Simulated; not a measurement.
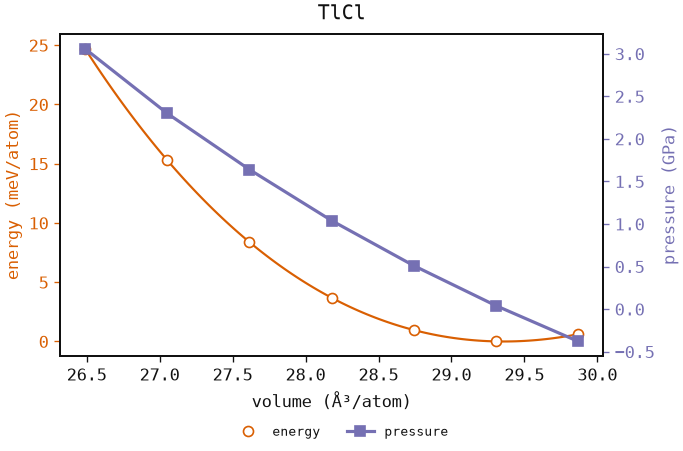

The picture above shows the energy and pressure against volume for TlCl, space group Pm-3m (No. 221).

Cell as given: a = 3.834 Å, b = 3.834 Å, c = 3.834 Å, α = 90.00°, β = 90.00°, γ = 90.00°; 2 atoms.

Computed with an electronic-structure code: plane-wave DFT, no spin polarisation; energies at scaled volumes of the given cell, shape and fractions fixed, counted from the fit's minimum, third-order Birch-Murnaghan fit. Level: HSE06.

| setting | value |
| --- | --- |
| k mesh | 4×4×4 |
| occupations | Fermi–Dirac |
| smearing width | 0.05 eV |
| potentials | built-in PAW |
| wave cutoff | 420 eV |
| density cutoff | 1680 eV |

> Give the fitted equation-of-state parameters.

A third-order Birch–Murnaghan fit gives V0 = 29.36 Å³/atom, B0 = 23 GPa and B′ = 5.0.

> How does the pressure vary with volume?

It falls from 3.06 GPa at volume 26.49 Å³/atom to −0.38 GPa at 29.87 Å³/atom, and changes sign near 29.36 Å³/atom.

Limits of the calculation: spin-orbit coupling left out, heavy elements.

Timing: the HSE06 equation of state behind this (2 atoms in its input) took 83 s on 2 threads of AMD EPYC 7R13 (Zen 3). The host was shared, and the program was a development build.
